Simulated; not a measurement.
System: MgCdTe₂, space group P-4m2 (No. 115), 4 atoms in the cell, relaxed with r2SCAN; a = 4.613 Å, c = 6.486 Å (tetragonal axes). Run without spin-orbit coupling: PBE, built-in PAW set, 6×6×4 k mesh, 420 eV cutoff, Fermi-Dirac smearing of 0.02 eV. Run with it: PBE, built-in PAW set, 6×6×4 k mesh, 420 eV cutoff, fixed occupations. Neither carries moments.

Without spin-orbit coupling the direct gap is 1.46 eV at Γ.

**What does spin-orbit coupling change near the gap?**

Without it a twofold level lies 0.042 eV above a single one. The coupling mixes them into three pairs, the lower two 0.027 and 0.849 eV under the top one. The vertical gap goes from 1.46 to 1.20 eV at Γ. The smallest gap over all k points computed narrows from 1.46 eV (valence top at Γ, conduction bottom at Γ) to 1.20 eV.

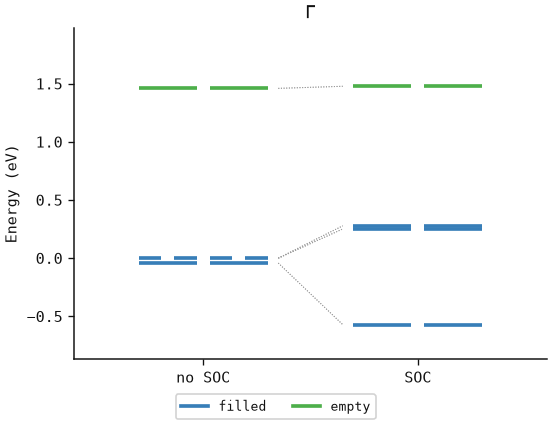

Levels at Γ, each bar one state with spin counted. Zero is the valence top without spin-orbit coupling, and the two sets are aligned on the mean of the six top valence states at Γ.

LDA, GGA and most meta-GGA functionals understate gaps. The cell comes from a database of computed structures, and whether it is the stable form of this composition wasn't checked.

Of two timed runs behind this (inputs of 4 atoms), the shorter took 5.4 s of wall time and the longer 24 s, on 2 to 4 threads of Arm Neoverse V1 or Intel Xeon 6975P-C (Granite Rapids). Among them: PBE single point, 5.4 s on 4 threads. The hosts were shared with other jobs. The program was a development build.
